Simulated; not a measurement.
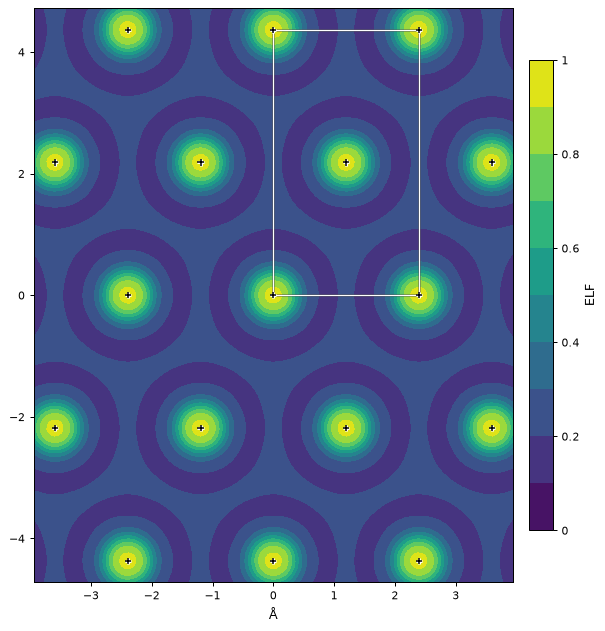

The ELF on a plane through atoms (crosses mark nuclei in the plane).

Theory: DFT PBEsol, scalar-relativistic, plane waves, PAW.

Candidates:
A. Rh (slab), a = 2.67 Å, b = 2.67 Å, c = 22.67 Å, α = 90.00°, β = 90.00°, γ = 90.00°. Relaxed with some atoms held in place (force components of up to 0.6 eV/Å remain on those); computed without spin polarisation.
B. Cu, a = 2.39 Å, b = 2.39 Å, c = 3.65 Å, α = 90.00°, β = 90.00°, γ = 90.00°. Space group I4/mmm; changed on purpose from its base cell (strain -0.050 along x and y, +0.025 along z, atoms carried along); computed pressure about 16 GPa in this cell; computed without spin polarisation.
C. Ge2Pt, a = 5.77 Å, b = 6.21 Å, c = 2.92 Å, α = 90.00°, β = 90.00°, γ = 90.00°. Space group Pnnm.

Which system is this?

Candidate B: Cu on the (011̄) plane of the conventional cell, which holds Cu. Cu–Cu (2.39 Å): the ELF is about 0.20 at the midpoint; no localised pair shows between them. Cu–Cu (2.49 Å): the ELF is about 0.25 at the midpoint; no localised pair shows between them.

Wall-clock times: PBEsol single point (2 runs), 17 to 49 s each on 1 to 2 threads of Intel Xeon Platinum 8259CL (Skylake/Cascade Lake); PBEsol relaxation (4 atoms), 80 s on one thread of Intel Xeon at 2.7 GHz. This isn't a like-for-like benchmark. The hosts were shared, and the program was a development build.
